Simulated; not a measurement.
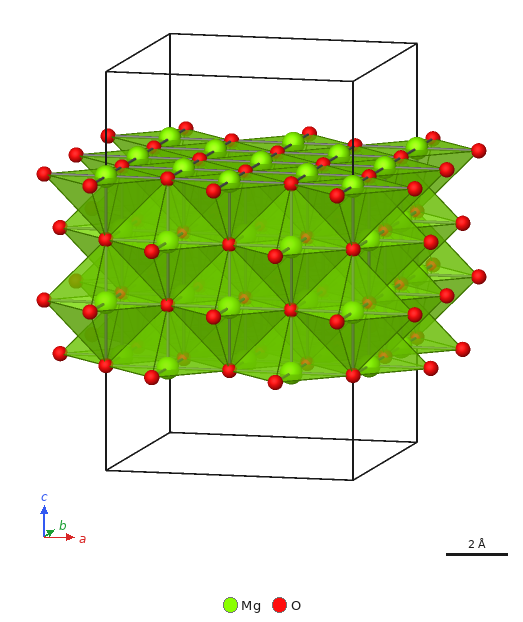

Figure 1. The input geometry (polyhedral view of the 2 × 2 repeat of the cell, with the vacuum cut short, seen slightly off an axis; polyhedra are completed across the faces of the cell). An atom can appear more than once, as a periodic image.

**Run report: MgO, geometry relaxation (part 1 of 2)**

- system: MgO (slab, 16 atoms in the cell)
- method: DFT PBE+D3(BJ), scalar-relativistic, plane waves, PAW, no spin polarisation

The structure derives from an entry of the Crystallography Open Database. The input holds or restrains some coordinates.

Input
```yaml
crystal:
  lattice:
    - [4.2080239479, 0.0, 0.0]
    - [0.0, 4.2080239479, 0.0]
    - [0.0, 0.0, 23.3120359218]
  atoms:
    - { symbol: Mg, position: [0.0, 0.5, 0.3646185185] }
    - { symbol: Mg, position: [0.5, 0.0, 0.3646185185] }
    - { symbol: O, position: [0.0, 0.0, 0.3646185185] }
    - { symbol: O, position: [0.5, 0.5, 0.3646185185] }
    - { symbol: Mg, position: [0.5, 0.5, 0.4548728395] }
    - { symbol: Mg, position: [0.0, 0.0, 0.4548728395] }
    - { symbol: O, position: [0.5, 0.0, 0.4548728395] }
    - { symbol: O, position: [0.0, 0.5, 0.4548728395] }
    - { symbol: Mg, position: [0.0, 0.5, 0.5451271605] }
    - { symbol: Mg, position: [0.5, 0.0, 0.5451271605] }
    - { symbol: O, position: [0.0, 0.0, 0.5451271605] }
    - { symbol: O, position: [0.5, 0.5, 0.5451271605] }
    - { symbol: Mg, position: [0.5, 0.5, 0.6353814815] }
    - { symbol: Mg, position: [0.0, 0.0, 0.6353814815] }
    - { symbol: O, position: [0.5, 0.0, 0.6353814815] }
    - { symbol: O, position: [0.0, 0.5, 0.6353814815] }
basis:
  ecutwfc: 420
kpoints:
  mp_grid: { grid: [6, 6, 1] }
hamiltonian:
  xc: pbe
  dispersion: d3bj
scf:
  occupations: { method: gaussian, width: 0.05 }
output:
  forces: true
  eigenvalues: true
  write_density: true
  write_potential: true
  elf: true
  volumetric_format: npy
relax:
  adjacent_minimum: "off"
  f_tol: 0.03
  max_steps: 70
  constraints: [{ sites: [0, 1, 2, 3, 4, 5, 6, 7] }]
efield:
  axis: 3
  dipole_correction: true
```

Command:
```bash
dft run input.yaml --threads 4 --pin off --max-ram 10240MiB --backend cpu --events-out ev --progress --plain --runs-dir out
```

Log
```
Engine: dft, aarch64-unknown-linux-gnu
Pseudopotentials: kind: paw
Pseudopotential: Mg, paw, valence charge 10, recommended cutoff 420 eV (normal), Mg.paw
Pseudopotential: O, paw, valence charge 6, recommended cutoff 420 eV (normal), O.paw
Functional definition: PBE
  parameter kappa = 0.804
  parameter beta = 0.06672455060314922
  exchange = pbe_x(kappa = kappa, mu = beta*pi^2/3)
  correlation = pbe_c(beta = beta)
Crystal: 16 atoms, lattice volume = 412.797 Å³
Basis set: ecut = 420 eV, 7993 PW (Γ), exchange–correlation on 60×60×320 points (8 copies of the dense FFT grid, shifted against one another)
Bands: 80, of which v1, the nominal top of the filled ones, is band 64 counted from 1 (63 counted from 0)
Symmetry: 16 space group operations
k-points: 10 of 36
Non-local potential: Mg, projectors of the file, l = 0: 3, l = 1: 2, l = 2: 1
Non-local potential: O, projectors of the file, l = 0: 2, l = 1: 2, l = 2: 1
PAW form: soft (Blöchl's): semilocal exchange-correlation on the pseudo side does not see the compensation charge
PAW one-centre angular grid: Mg, 110 points (default); XC on 64 Gauss nodes
PAW one-centre angular grid: O, 110 points (default); XC on 64 Gauss nodes
Initial density: superposition of atomic densities (neutral atoms: chi_scale 0, normalization atom), corrected by the library's trained network
Initial wavefunctions: pseudopotential atomic-orbital guess
Functional: x = pbe(κ = 0.804, μ = 0.2195149727645171), c = pbe(β = 0.06672455060314922)
SCF iter   1: F=—  HF=-19954.688263 eV  |F-HF|=—  |Δ(HF+E_count)|=         —  Δρ=1.08e-3  dr2=1.15e-2  ethr=1.77e-3  p=-0.000 e·Å  D=-7.38e-14 V/Å  ΔV_dip=0.00 eV  dr2_dipole=5.01e-8  V_vac-E_F(+/−)=3.44/3.44 eV  ⟨swp⟩=7.8  Hψ=3722  notcnv=0  defer=28
efield: sawtooth ramp at fractional position 0.9500 (placed from the atoms, in the widest stretch of the axis that holds none; the zero of the levels goes with the place), width 0.1000; the density the first Hamiltonian is built on has a dipole p = -0.000 e·Å; the dipole correction subtracts the counter field D = -7.38e-14 V/Å, which shifts the + side's vacuum level by +0.00 eV against the − side's; the planar-averaged density in the ramp window peaks in size at 3.9e-5 e/Å³
preconditioner: auto → Resta (q_TF=auto, 2.245 Å⁻¹)  ε∞=2.2  [insulator: Δε(μ)=3.447 eV  Ē_g=13.131 eV  σ=0.050 eV  W_gap=1.00  n_scr=88 (ndim 8)  ℏωp=14.6 eV  f_vac=0.597  D(μ)=0.00/eV (n_scr^D=0)  ε∞_Penn≈2.2  vacuum switching on, ρ_ref=1.3e-2 e/Å³]
SCF iter   2: F=—  HF=-19954.683492 eV  |F-HF|=—  |Δ(HF+E_count)|=   4.77e-3  Δρ=6.44e-4  dr2=1.82e-3  ethr=9.01e-6  p=0.000 e·Å  D=4.82e-5 V/Å  ΔV_dip=-0.00 eV  dr2_dipole=2.63e-8  V_vac-E_F(+/−)=3.30/3.30 eV  ⟨swp⟩=2.9  Hψ=1339  notcnv=0  defer=102
SCF iter   3: F=—  HF=-19954.684018 eV  |F-HF|=—  |Δ(HF+E_count)|=   5.26e-4  Δρ=3.90e-4  dr2=5.49e-4  ethr=1.42e-6  p=-0.000 e·Å  D=-5.14e-6 V/Å  ΔV_dip=0.00 eV  dr2_dipole=5.31e-10  V_vac-E_F(+/−)=3.22/3.22 eV  ⟨swp⟩=2.2  Hψ=1083  notcnv=0  defer=102
SCF iter   4: F=—  HF=-19954.684005 eV  |F-HF|=—  |Δ(HF+E_count)|=   1.34e-5  Δρ=1.23e-4  dr2=4.60e-5  ethr=4.29e-7  p=-0.000 e·Å  D=-7.49e-6 V/Å  ΔV_dip=0.00 eV  dr2_dipole=7.29e-10  V_vac-E_F(+/−)=3.20/3.20 eV  ⟨swp⟩=2.0  Hψ=1054  notcnv=0  defer=103
iter 5 did not close the SCF: its close was put off for the readings that it lacked (scf_convergence_deferred on its scf_iter line)
SCF iter   5: F=-19954.684026 eV  HF=-19954.684025 eV  |F-HF|=1.03e-6  |Δ(HF+E_count)|=   2.06e-5  Δρ=2.00e-5  dr2=1.63e-6  ethr=3.59e-8  p=0.000 e·Å  D=7.46e-6 V/Å  ΔV_dip=-0.00 eV  dr2_dipole=6.74e-10  V_vac-E_F(+/−)=3.18/3.18 eV  ⟨swp⟩=2.0  Hψ=965  notcnv=0  defer=103
SCF iter   6: F=-19954.684026 eV  HF=-19954.684026 eV  |F-HF|=5.10e-7  |Δ(HF+E_count)|=   6.66e-7  Δρ=7.81e-6  dr2=1.79e-7  ethr=1.27e-9  p=0.000 e·Å  D=3.06e-7 V/Å  ΔV_dip=-0.00 eV  dr2_dipole=7.06e-13  V_vac-E_F(+/−)=3.18/3.18 eV  ⟨swp⟩=31.6  Hψ=7710  notcnv=0
SCF 1 converged in 6 iterations: F = -19954.684026 eV  dr2 = 1.79e-7
  greatest PAW one-centre occupation: 1.000 electrons in one spin orbital (limit 2), on the Mg atom at site 5 (counted from 0), in its partial waves of l = 0
relax step   1: F+E_penalty+E_count = -19954.68402636 eV  Δ(F+E_penalty+E_count) = +0.000e0 eV  max|allowed force component| = 5.333e-1 eV/Å  Δτ_max = 0.0000 Å  (6 SCF iters, dr2 threshold 2.25e-5 eV, accepted)
Initial density: handed on by an earlier stage of this run
Initial wavefunctions: those handed on with the density
iter 1 solved again at ethr=1.88e-5 eV; its pass at ethr=3.10e-3 eV (dr2=2.41e-2 eV) is discarded
SCF iter   1: F=—  HF=-19954.718512 eV  |F-HF|=—  |Δ(HF+E_count)|=         —  Δρ=1.16e-3  dr2=2.45e-2  ethr=1.88e-5  p=0.000 e·Å  D=6.07e-7 V/Å  ΔV_dip=-0.00 eV  dr2_dipole=1.92e-3  V_vac-E_F(+/−)=3.18/3.18 eV  ⟨swp⟩=2.0  Hψ=2128  notcnv=0  defer=101
efield: sawtooth ramp at fractional position 0.9500 (handed on by an earlier solve), width 0.1000; the density the first Hamiltonian is built on has a dipole p = 0.000 e·Å; the dipole correction subtracts the counter field D = 6.07e-7 V/Å, which shifts the + side's vacuum level by -0.00 eV against the − side's; the planar-averaged density in the ramp window peaks in size at 8.8e-6 e/Å³
preconditioner: auto → Resta (q_TF=auto, 2.245 Å⁻¹)  ε∞=2.2  [insulator: Δε(μ)=3.367 eV  Ē_g=13.100 eV  σ=0.050 eV  W_gap=1.00  n_scr=88 (ndim 8)  ℏωp=14.6 eV  f_vac=0.597  D(μ)=0.00/eV (n_scr^D=0)  ε∞_Penn≈2.2  vacuum switching on, ρ_ref=1.2e-2 e/Å³]
SCF iter   2: F=—  HF=-19954.710539 eV  |F-HF|=—  |Δ(HF+E_count)|=   7.97e-3  Δρ=4.12e-4  dr2=2.01e-3  ethr=1.88e-5  p=-0.023 e·Å  D=-9.95e-3 V/Å  ΔV_dip=0.23 eV  dr2_dipole=1.06e-4  V_vac-E_F(+/−)=3.39/3.16 eV  ⟨swp⟩=2.2  Hψ=963  notcnv=0  defer=101
SCF iter   3: F=—  HF=-19954.707795 eV  |F-HF|=—  |Δ(HF+E_count)|=   2.74e-3  Δρ=1.74e-4  dr2=1.07e-4  ethr=1.57e-6  p=-0.030 e·Å  D=-1.31e-2 V/Å  ΔV_dip=0.30 eV  dr2_dipole=5.23e-8  V_vac-E_F(+/−)=3.45/3.15 eV  ⟨swp⟩=2.3  Hψ=1022  notcnv=0  defer=101
SCF iter   4: F=-19954.707772 eV  HF=-19954.707772 eV  |F-HF|=4.47e-8  |Δ(HF+E_count)|=   2.31e-5  Δρ=6.54e-5  dr2=1.22e-5  ethr=1.39e-8  p=-0.030 e·Å  D=-1.32e-2 V/Å  ΔV_dip=0.31 eV  dr2_dipole=7.44e-11  V_vac-E_F(+/−)=3.46/3.15 eV  ⟨swp⟩=24.5  Hψ=8437  notcnv=0
SCF 2 converged in 4 iterations: F = -19954.707772 eV  dr2 = 1.22e-5
relax step   2: F+E_penalty+E_count = -19954.70777240 eV  Δ(F+E_penalty+E_count) = -2.375e-2 eV  max|allowed force component| = 1.212e-1 eV/Å  Δτ_max = 0.0286 Å  (4 SCF iters, dr2 threshold 1.78e-5 eV, accepted)
SCF iter   1: F=—  HF=-19954.713082 eV  |F-HF|=—  |Δ(HF+E_count)|=         —  Δρ=5.28e-4  dr2=3.71e-3  ethr=2.99e-5  p=-0.030 e·Å  D=-1.32e-2 V/Å  ΔV_dip=0.31 eV  dr2_dipole=5.48e-4  V_vac-E_F(+/−)=3.46/3.15 eV  ⟨swp⟩=2.0  Hψ=1280  notcnv=0  defer=91
efield: sawtooth ramp at fractional position 0.9500 (handed on by an earlier solve), width 0.1000; the density the first Hamiltonian is built on has a dipole p = -0.030 e·Å; the dipole correction subtracts the counter field D = -1.32e-2 V/Å, which shifts the + side's vacuum level by +0.31 eV against the − side's; the planar-averaged density in the ramp window peaks in size at 8.7e-6 e/Å³
preconditioner: auto → Resta (q_TF=auto, 2.245 Å⁻¹)  ε∞=2.2  [insulator: Δε(μ)=3.405 eV  Ē_g=13.172 eV  σ=0.050 eV  W_gap=1.00  n_scr=88 (ndim 8)  ℏωp=14.6 eV  f_vac=0.597  D(μ)=0.00/eV (n_scr^D=0)  ε∞_Penn≈2.2  vacuum switching on, ρ_ref=1.3e-2 e/Å³]
SCF iter   2: F=—  HF=-19954.711821 eV  |F-HF|=—  |Δ(HF+E_count)|=   1.26e-3  Δρ=1.77e-4  dr2=2.71e-4  ethr=2.90e-6  p=-0.042 e·Å  D=-1.82e-2 V/Å  ΔV_dip=0.42 eV  dr2_dipole=2.15e-5  V_vac-E_F(+/−)=3.56/3.13 eV  ⟨swp⟩=2.0  Hψ=1115  notcnv=0  defer=91
SCF iter   3: F=—  HF=-19954.709657 eV  |F-HF|=—  |Δ(HF+E_count)|=   2.16e-3  Δρ=5.49e-5  dr2=9.68e-6  ethr=2.11e-7  p=-0.044 e·Å  D=-1.94e-2 V/Å  ΔV_dip=0.45 eV  dr2_dipole=4.58e-8  V_vac-E_F(+/−)=3.58/3.13 eV  ⟨swp⟩=3.4  Hψ=1572  notcnv=0  defer=91
SCF iter   4: F=—  HF=-19954.709656 eV  |F-HF|=—  |Δ(HF+E_count)|=   8.38e-7  Δρ=2.16e-5  dr2=1.56e-6  ethr=7.18e-10  p=-0.044 e·Å  D=-1.93e-2 V/Å  ΔV_dip=0.45 eV  dr2_dipole=4.18e-8  V_vac-E_F(+/−)=3.58/3.13 eV  ⟨swp⟩=22.1  Hψ=8039  notcnv=0
SCF iter   5: F=-19954.709656 eV  HF=-19954.709656 eV  |F-HF|=3.13e-8  |Δ(HF+E_count)|=   2.86e-7  Δρ=5.63e-6  dr2=9.91e-8  ethr=7.18e-10  p=-0.044 e·Å  D=-1.92e-2 V/Å  ΔV_dip=0.45 eV  dr2_dipole=5.68e-9  V_vac-E_F(+/−)=3.57/3.13 eV  ⟨swp⟩=15.8  Hψ=6602  notcnv=0
SCF 3 converged in 5 iterations: F = -19954.709656 eV  dr2 = 9.91e-8
  Residual-converged pass: ⟨swp⟩=1.2  Hψ=842  notcnv=0  max |occ|·‖R‖ = 7.0e-9 eV (tolerance 1.0e-8 eV)  dr2=9.91e-8  dr2_onsite=8.79e-9  max |Δocc| = 0.0e0
relax step   3: F+E_penalty+E_count = -19954.70965625 eV  Δ(F+E_penalty+E_count) = -1.884e-3 eV  max|allowed force component| = 3.204e-2 eV/Å  Δτ_max = 0.0117 Å  (5 SCF iters, dr2 threshold 9.19e-7 eV, accepted)
SCF iter   1: F=—  HF=-19954.712191 eV  |F-HF|=—  |Δ(HF+E_count)|=         —  Δρ=2.64e-4  dr2=4.88e-4  ethr=1.17e-5  p=-0.044 e·Å  D=-1.92e-2 V/Å  ΔV_dip=0.45 eV  dr2_dipole=3.09e-5  V_vac-E_F(+/−)=3.57/3.13 eV  ⟨swp⟩=2.4  Hψ=1311  notcnv=0  defer=86
efield: sawtooth ramp at fractional position 0.9500 (handed on by an earlier solve), width 0.1000; the density the first Hamiltonian is built on has a dipole p = -0.044 e·Å; the dipole correction subtracts the counter field D = -1.92e-2 V/Å, which shifts the + side's vacuum level by +0.45 eV against the − side's; the planar-averaged density in the ramp window peaks in size at 8.6e-6 e/Å³
preconditioner: auto → Resta (q_TF=auto, 2.245 Å⁻¹)  ε∞=2.2  [insulator: Δε(μ)=3.377 eV  Ē_g=13.192 eV  σ=0.050 eV  W_gap=1.00  n_scr=88 (ndim 8)  ℏωp=14.6 eV  f_vac=0.597  D(μ)=0.00/eV (n_scr^D=0)  ε∞_Penn≈2.2  vacuum switching on, ρ_ref=1.3e-2 e/Å³]
SCF iter   2: F=—  HF=-19954.712047 eV  |F-HF|=—  |Δ(HF+E_count)|=   1.44e-4  Δρ=1.13e-4  dr2=6.16e-5  ethr=3.81e-7  p=-0.046 e·Å  D=-2.03e-2 V/Å  ΔV_dip=0.47 eV  dr2_dipole=3.10e-7  V_vac-E_F(+/−)=3.59/3.12 eV  ⟨swp⟩=2.0  Hψ=1111  notcnv=0  defer=86
SCF iter   3: F=—  HF=-19954.709941 eV  |F-HF|=—  |Δ(HF+E_count)|=   2.11e-3  Δρ=4.44e-5  dr2=6.21e-6  ethr=4.81e-8  p=-0.046 e·Å  D=-2.03e-2 V/Å  ΔV_dip=0.47 eV  dr2_dipole=1.03e-7  V_vac-E_F(+/−)=3.59/3.12 eV  ⟨swp⟩=2.0  Hψ=1340  notcnv=0  defer=86
SCF iter   4: F=—  HF=-19954.709942 eV  |F-HF|=—  |Δ(HF+E_count)|=   7.62e-7  Δρ=2.21e-5  dr2=1.72e-6  ethr=4.85e-9  p=-0.046 e·Å  D=-2.01e-2 V/Å  ΔV_dip=0.47 eV  dr2_dipole=6.24e-9  V_vac-E_F(+/−)=3.59/3.12 eV  ⟨swp⟩=2.9  Hψ=1102  notcnv=0  defer=86
iter 5 did not close the SCF: its close was put off until two iterations running show no level that it waits for move by more than its bar (scf_convergence_deferred on its scf_iter line)
SCF iter   5: F=-19954.709942 eV  HF=-19954.709942 eV  |F-HF|=3.38e-8  |Δ(HF+E_count)|=   9.11e-8  Δρ=5.52e-6  dr2=8.26e-8  ethr=7.81e-11  p=-0.046 e·Å  D=-2.01e-2 V/Å  ΔV_dip=0.47 eV  dr2_dipole=4.33e-10  V_vac-E_F(+/−)=3.59/3.12 eV  ⟨swp⟩=18.2  Hψ=6903  notcnv=0
iter 6 did not close the SCF: its close was put off until two iterations running show no level that it waits for move by more than its bar (scf_convergence_deferred on its scf_iter line)
SCF iter   6: F=-19954.709942 eV  HF=-19954.709942 eV  |F-HF|=3.22e-9  |Δ(HF+E_count)|=   2.67e-9  Δρ=1.59e-6  dr2=1.02e-8  ethr=6.45e-11  p=-0.046 e·Å  D=-2.01e-2 V/Å  ΔV_dip=0.47 eV  dr2_dipole=2.78e-11  V_vac-E_F(+/−)=3.59/3.12 eV  ⟨swp⟩=10.3  Hψ=5358  notcnv=0
SCF iter   7: F=-19954.709942 eV  HF=-19954.709942 eV  |F-HF|=1.36e-9  |Δ(HF+E_count)|=   6.80e-9  Δρ=1.02e-6  dr2=3.01e-9  ethr=7.97e-12  p=-0.046 e·Å  D=-2.01e-2 V/Å  ΔV_dip=0.47 eV  dr2_dipole=8.96e-14  V_vac-E_F(+/−)=3.59/3.12 eV  ⟨swp⟩=7.0  Hψ=4942  notcnv=0
SCF 4 converged in 7 iterations: F = -19954.709942 eV  dr2 = 3.01e-9
relax step   4: F+E_penalty+E_count = -19954.70994190 eV  Δ(F+E_penalty+E_count) = -2.857e-4 eV  max|allowed force component| = 8.821e-3 eV/Å  Δτ_max = 0.0060 Å  (7 SCF iters, accepted)
```

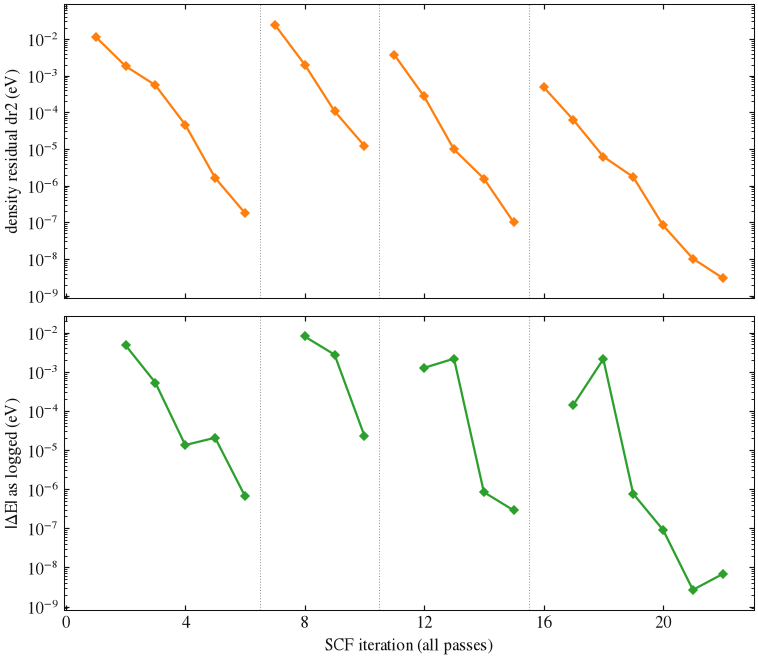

Figure 2. Convergence of the self-consistent field: density residual dr2 and size of the energy change against the SCF iteration. The dotted lines part the SCF passes of the relaxation: geometry steps, rejected trials and re-solves on a re-selected basis. The passes take 6, 4, 5 and 7 iterations.

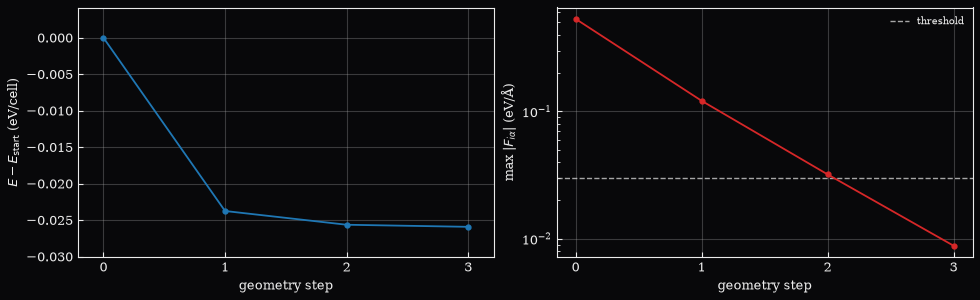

Figure 3. Progress of the restrained relaxation, step by step (the first geometry is step 0 here and step 1 in the log).

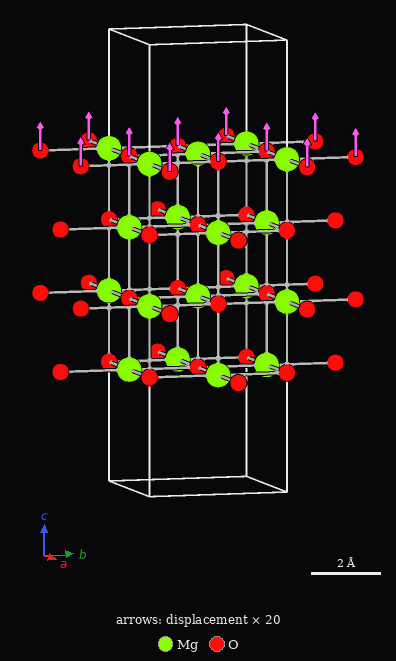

Figure 4. The starting structure with the displacements as pink arrows, magnified 20 times (ball-and-stick view of the cell of the calculation, with the vacuum cut short, with bonded neighbours outside it, seen slightly off an axis). The largest moves, 0.045 Å, are those of O15 and O16. By element the largest moves are O 0.045 Å, Mg 0.009 Å. The cell stays as it was. Among the contacts that change: Mg10–O15 2.104 → 2.141 Å. Among the angles that change: O15–Mg13–O15 180.0° → 177.3°, Mg13–O15–Mg13 180.0° → 177.3°. The energy falls by 25.9 meV per cell of the calculation in 3 geometry steps. The largest force component left free by the constraints goes from 0.53 to 0.0088 eV/Å. (Atoms are counted from 1 in the order of the input.)

```
WARN: The output density's exchange-correlation potential varies sharply where the density is thin. Do not read a vacuum level from v_tot or v_xc, or from such a field of the output density. On a cell that repeats whose density bears no net charge and no dipole along the vacuum's axis use v_es (v_loc + v_h of the components); under efield.dipole_correction with no amplitude use v_es + v_field, which holds any external_charges[].barrier, or the levels of the report's work_function block, which leave it out; under a non-zero efield.amplitude the vacuum is tilted and has no level; on a cell that repeats and bears such a dipole with no correction it is tilted too, and efield.dipole_correction with no amplitude gives each side of its ramp a level where efield: is served; in a cell that repeats whose density bears a net charge (total_charge, or a fill off its count) it is curved and has none; of a slab under crystal.periodic whose density bears no net charge use v_es, which has a level on each side, short of where the two are joined; of another it falls or rises all the way out and has none; of a slab beside external_charges read slab_vacuum_level instead, which it has where they leave it neutral. The grid or the basis barely resolves most such structure, and the values can differ between equally converged runs; as a rule a tighter scf.convergence.dr2_threshold does not remove it. Where the density itself ripples (under the LDA too) a higher basis.ecutwfc lessens it. The files hold the spikes' plane waves up to the density's cutoff. Files: v_tot_of_output_density and the like, and their columns of v_z.tsv (output.write_potential); v_xc_of_output_density and the like, and their columns of v_comp_z.tsv (output.write_potential_components). Measured: with its Gaussian average of σ = 0.25 Å subtracted twice, the exchange-correlation potential is over 0.1 eV at 102 of the grid points where the equally averaged density (valence and model cores) is under 1e-3 e/Å³, and 0.427 eV at the most among them, at an averaged density of 3.0e-7 e/Å³. The input density's (outcome.potential() and, of a run that writes arrays, v_tot and v_xc) is over 0.1 eV, so measured, at 88 points of its own thin density, 0.728 eV at the most. See output.write_potential in the manual, Limitations
SCF converged after 7 iterations
Free energy (F): -19954.709942 eV
Harris-Foulkes:  -19954.709942 eV  (|F-HF|=1.36e-9)
Internal energy: -19954.709942 eV  (E = F + TS)
E sigma→0 (E₀):  -19954.709942 eV
Fermi energy:    1.423693 eV
Dipole field:    D = -0.020071 V/Å  (p = -0.045786 e·Å, saw-weighted, corrected)
Work function:   Φ+ = 3.5869 eV   Φ− = 3.1190 eV
```

Cost: a run of the PBE+D3(BJ) relaxation behind this (16 atoms in its input) took 41 s (wall time) on 4 threads of Arm Neoverse V1, with a peak memory of 1 GiB. The host was shared, and the program was a development build.
